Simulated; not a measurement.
Single-point calculation of Ta12HCN13 (part 2 of 2)

Continued. System: Ta12HCN13 (slab, 27 atoms in the cell). Method: DFT PBE+D3(BJ), scalar-relativistic, plane waves, PAW, no spin polarisation; cutoff 420 eV, 3×3×1 k-mesh, Gaussian smearing of 0.1 eV. The structure derives from an entry of the Crystallography Open Database. It belongs to a series of runs on one base structure; here: the whole at its places in the relaxed adsorbed structure.

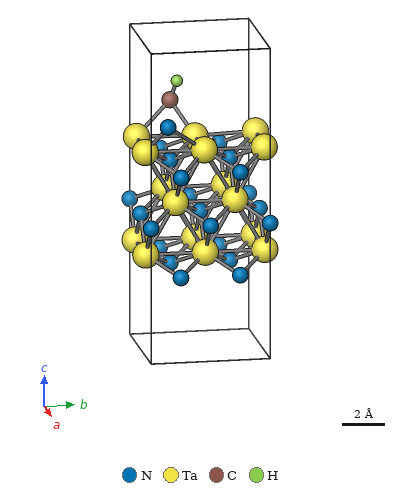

Figure 1. The structure as given in the input (ball-and-stick view of the cell of the calculation, with the vacuum cut short, seen slightly off an axis). An atom can appear more than once, as a periodic image.

## Output, continued
```
  k-point 1: bands = ["-66.4123", "-66.4058", "-66.1323", "-65.9539", "-65.8965", "-65.8531", "-65.8402", "-65.7929", "-65.7588", "-65.7414", "-65.7105", "-65.6936", "-33.3586", "-33.2581", "-33.2185", "-33.0888", "-33.0252", "-32.9942", "-32.9632", "-32.9498", "-32.8341", "-32.7995", "-32.7325", "-32.6919", "-32.6810", "-32.6566", "-32.6244", "-32.6173", "-32.5674", "-32.5067", "-32.4878", "-32.4700", "-32.3907", "-32.3680", "-32.3552", "-32.2994", "-32.2592", "-32.2312", "-32.2157", "-32.1887", "-32.1692", "-32.1348", "-32.1264", "-32.0995", "-32.0012", "-31.9042", "-31.8615", "-31.8285", "-15.5726", "-14.4010", "-13.6917", "-13.5338", "-13.3158", "-13.1935", "-13.0033", "-12.9815", "-12.8346", "-11.4432", "-10.7959", "-10.7771", "-10.4978", "-7.9752", "-5.8351", "-5.3945", "-5.1061", "-5.0684", "-5.0283", "-4.9777", "-4.8404", "-4.5586", "-4.4896", "-4.0939", "-3.9759", "-3.8022", "-3.5208", "-3.3029", "-3.0430", "-2.9825", "-2.9190", "-2.6688", "-2.6482", "-2.4943", "-2.3187", "-2.1517", "-2.0706", "-1.9860", "-1.9444", "-1.8345", "-1.6786", "-1.6473", "-1.5108", "-1.1902", "-0.9031", "-0.7988", "-0.7756", "-0.5654", "-0.4457", "-0.3855", "0.0162", "0.0551", "0.3299", "0.6288", "0.7300", "0.8226", "0.9566", "1.0437", "1.1555", "1.2346", "1.4939", "1.6378", "1.7203", "1.8130", "2.0796", "2.4886", "3.0317", "3.3422", "3.7493", "3.9102", "4.0048", "4.1445", "4.4161", "4.4933", "4.6143", "4.8148", "4.8703", "5.0815", "5.2165", "5.2913", "5.3355", "5.4350", "5.6097", "5.6472", "5.7919", "5.9640", "6.0730", "6.1776", "6.3024", "6.3227", "6.4587", "6.5417"]
  k-point 2: bands = ["-66.4124", "-66.4049", "-66.1328", "-65.9543", "-65.8907", "-65.8638", "-65.8298", "-65.7982", "-65.7559", "-65.7319", "-65.7200", "-65.6966", "-33.3479", "-33.2438", "-33.2016", "-33.0812", "-33.0146", "-33.0045", "-32.9171", "-32.8886", "-32.8506", "-32.7262", "-32.7037", "-32.6912", "-32.6754", "-32.6025", "-32.5823", "-32.5557", "-32.5413", "-32.5148", "-32.5109", "-32.4516", "-32.4206", "-32.4079", "-32.4030", "-32.3343", "-32.3222", "-32.2894", "-32.2737", "-32.2250", "-32.1821", "-32.1256", "-32.1226", "-32.0951", "-32.0819", "-32.0166", "-31.8145", "-31.7724", "-15.5694", "-14.3183", "-13.5682", "-13.5250", "-13.2887", "-13.1551", "-13.1171", "-12.9898", "-12.8652", "-11.4722", "-10.8079", "-10.7967", "-10.5371", "-7.9771", "-5.5490", "-5.3968", "-5.2463", "-5.1551", "-5.0925", "-5.0489", "-4.9210", "-4.3205", "-4.0319", "-3.9173", "-3.7260", "-3.6281", "-3.5414", "-3.3633", "-3.1595", "-3.0718", "-2.8839", "-2.8337", "-2.7531", "-2.6306", "-2.5661", "-2.5076", "-2.3968", "-2.0881", "-1.8055", "-1.7604", "-1.6164", "-1.5977", "-1.5378", "-1.4511", "-1.3602", "-1.2111", "-1.0501", "-0.3826", "-0.2680", "-0.1342", "0.2022", "0.3639", "0.4723", "0.5649", "0.6815", "0.7654", "1.0774", "1.1116", "1.2866", "1.3523", "1.7159", "1.7996", "1.9458", "2.0052", "2.1409", "2.6699", "3.1072", "3.2092", "3.3937", "3.8423", "3.9073", "4.1381", "4.4889", "4.5312", "4.7093", "4.9290", "5.0036", "5.0353", "5.2303", "5.2581", "5.4335", "5.4723", "5.7466", "5.9271", "5.9629", "6.0287", "6.1111", "6.1892", "6.2271", "6.2504", "6.4806", "6.5090"]
  k-point 4: bands = ["-66.4111", "-66.4046", "-66.1339", "-65.9547", "-65.8862", "-65.8562", "-65.8380", "-65.8025", "-65.7473", "-65.7306", "-65.7215", "-65.7052", "-33.2082", "-33.1733", "-33.1178", "-33.0876", "-32.9810", "-32.9566", "-32.8460", "-32.8207", "-32.7879", "-32.7630", "-32.7476", "-32.6946", "-32.6714", "-32.6447", "-32.6295", "-32.5783", "-32.5501", "-32.4857", "-32.4825", "-32.4607", "-32.4355", "-32.4083", "-32.3844", "-32.3452", "-32.3390", "-32.2934", "-32.2770", "-32.2338", "-32.2034", "-32.1769", "-32.1566", "-32.1234", "-32.0766", "-32.0361", "-31.9763", "-31.9283", "-15.5383", "-14.0670", "-13.6103", "-13.4486", "-13.3550", "-13.2116", "-13.0874", "-13.0090", "-12.9805", "-11.2311", "-10.7781", "-10.7685", "-10.7643", "-8.0281", "-5.2431", "-5.0047", "-4.8778", "-4.8426", "-4.7300", "-4.6438", "-4.5997", "-4.2066", "-4.0888", "-3.8970", "-3.8298", "-3.6854", "-3.4616", "-3.3272", "-3.2374", "-3.1688", "-3.0641", "-3.0377", "-2.9279", "-2.8377", "-2.5642", "-2.5420", "-2.4506", "-2.3831", "-2.2542", "-2.2080", "-1.8081", "-1.5898", "-1.5781", "-1.2374", "-1.2192", "-0.7789", "-0.7651", "-0.6555", "-0.2955", "-0.2161", "0.0324", "0.1933", "0.4652", "0.5991", "0.7390", "0.8189", "0.9121", "0.9915", "1.2462", "1.3021", "1.4867", "1.7247", "1.8305", "1.9147", "2.0374", "2.2849", "2.3774", "3.3303", "3.8409", "3.9369", "4.1287", "4.2051", "4.3986", "4.5719", "4.7909", "4.8519", "4.9755", "5.0365", "5.2296", "5.3484", "5.3856", "5.5145", "5.6033", "5.8083", "5.8346", "5.8938", "5.9730", "6.1111", "6.2213", "6.3783", "6.3993", "6.4441"]
```

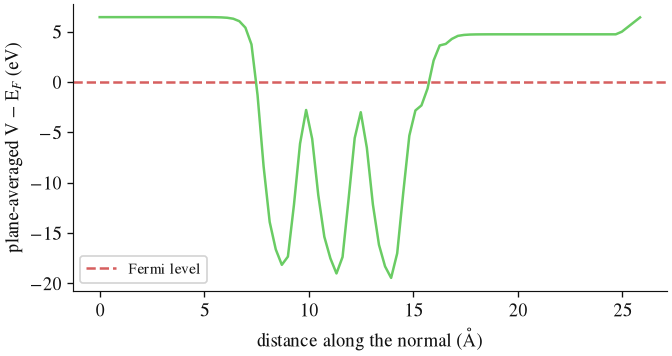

Figure 2. Plane average of the electrostatic potential energy of an electron across the cell, from the Fermi level. The vacuum level lies 4.73 eV above the Fermi level on the upper side and 6.43 eV on the lower.

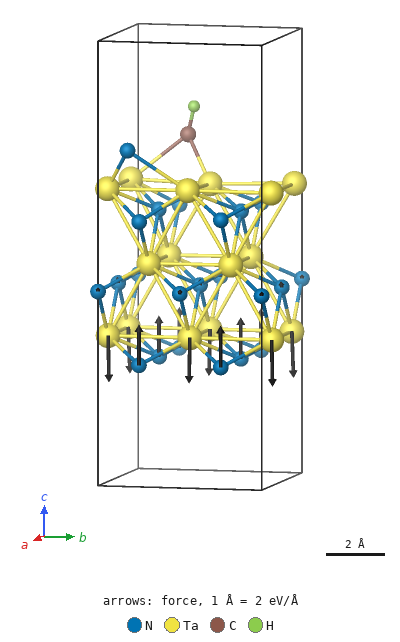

Figure 3. Forces on the atoms as black arrows (ball-and-stick view of the cell of the calculation, with the vacuum cut short, seen slightly off an axis); the smallest are left out. The largest act on Ta6 (3.29 eV/Å); Ta7 (3.28 eV/Å); Ta5 (3.27 eV/Å); Ta8 (3.21 eV/Å), among others. Atoms are counted from 1 in the order of the input and aren't labelled in the picture. The geometry is not a stationary point of this energy.

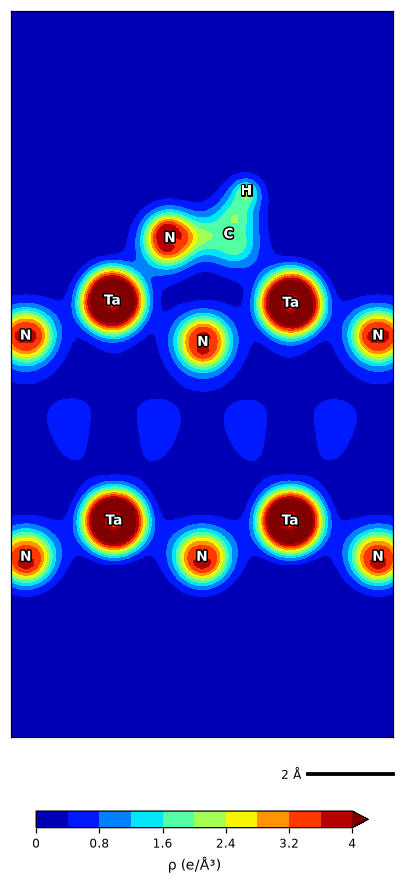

Figure 4. Valence electron density on the (11̄0) plane of the calculation cell, a cut from vacuum to vacuum. The section cuts through N, Ta, C and H sites. C–H (1.10 Å): the density is about 2 e/Å³ at the midpoint. C–N (1.36 Å): ρ is about 2.3 e/Å³ halfway. Ta–N (1.98 Å): ρ is about 0.95 e/Å³ halfway. Ta–C (2.16 Å): ρ is about 0.71 e/Å³ halfway. Ta–N (2.17 Å): the density is about 0.61 e/Å³ at the midpoint. The density dies away to nearly zero in the vacuum. The plotted fields are those of the smooth pseudo-waves, so they aren't physical inside the PAW spheres.

This output came from the following input.

## Input file
```yaml
crystal:
  lattice:
    - [5.7615861975, 0.0, 0.0]
    - [0.0, 5.8570264691, 0.0]
    - [0.0, 0.0, 26.133322665]
  atoms:
    - { symbol: "N", position: [0.0, 0.75, 0.306122574] }
    - { symbol: "N", position: [0.0, 0.25, 0.306122574] }
    - { symbol: "N", position: [0.5, 0.75, 0.306122574] }
    - { symbol: "N", position: [0.5, 0.25, 0.306122574] }
    - { symbol: Ta, position: [0.25, 0.0, 0.3384716542] }
    - { symbol: Ta, position: [0.25, 0.5, 0.3384716542] }
    - { symbol: Ta, position: [0.75, 0.0, 0.3384716542] }
    - { symbol: Ta, position: [0.75, 0.5, 0.3384716542] }
    - { symbol: "N", position: [0.0, 0.5, 0.4031698147] }
    - { symbol: "N", position: [0.0, 0.0, 0.4031698147] }
    - { symbol: "N", position: [0.5, 0.5, 0.4031698147] }
    - { symbol: "N", position: [0.5, 0.0, 0.4031698147] }
    - { symbol: Ta, position: [0.2500754057, 0.7510207675, 0.4368688114] }
    - { symbol: Ta, position: [0.2506933087, 0.2501180321, 0.4360564541] }
    - { symbol: Ta, position: [0.7492197344, 0.7495882557, 0.4370191919] }
    - { symbol: Ta, position: [0.7499736176, 0.2492103075, 0.4364178347] }
    - { symbol: "N", position: [0.0033549471, 0.2521582295, 0.4979043587] }
    - { symbol: "N", position: [-0.000634236, 0.7507728412, 0.5031169555] }
    - { symbol: "N", position: [0.5002042126, 0.2479116782, 0.5030767259] }
    - { symbol: "N", position: [0.498657226, 0.7505539611, 0.5034589772] }
    - { symbol: Ta, position: [0.2523062689, 0.5016431529, 0.5328036601] }
    - { symbol: Ta, position: [0.2376974026, 0.0129484265, 0.536105608] }
    - { symbol: Ta, position: [0.7619517185, 0.4893897189, 0.5354983662] }
    - { symbol: Ta, position: [0.7454529778, -0.0045666474, 0.5348013526] }
    - { symbol: C, position: [0.0764308879, 0.32283212, 0.5939569436] }
    - { symbol: "N", position: [-0.0896205806, 0.1581004199, 0.5905076292] }
    - { symbol: H, position: [0.1300346567, 0.3720123378, 0.6328937015] }
basis:
  ecutwfc: 420
kpoints:
  mp_grid: { grid: [3, 3, 1] }
hamiltonian:
  xc: pbe
  dispersion: d3bj
scf:
  occupations: { method: gaussian, width: 0.1 }
output:
  forces: true
  eigenvalues: true
  write_density: true
  volumetric_format: npy
efield:
  axis: 3
  dipole_correction: true
  ramp_width: 0.04
```

Run as:
```bash
dft run input.yaml --threads 4 --pin off --max-ram 10240MiB --backend cpu --events-out ev --progress --plain --runs-dir out
```

## Key numbers

| quantity | value |
| --- | --- |
| outcome | converged |
| electrons treated | 226 |
| free energy | −124471.5198 eV |
| work function, top face | 4.73 eV |
| work function, bottom face | 6.43 eV |
| Fermi energy | 2.223 eV |
| gap on the k-point mesh | none (metallic) |
| work function (upper face) | 4.73 eV |
| largest force (length of the vector) | 3.293 eV/Å |
| hardware | 4 threads of Intel Xeon (Granite Rapids), 32 GiB of memory available, shared host |
| wall time | 12 s (CPU time 44 s) |
| peak memory | 2.4 GiB |

Spin–orbit coupling is left out, which matters for Ta.
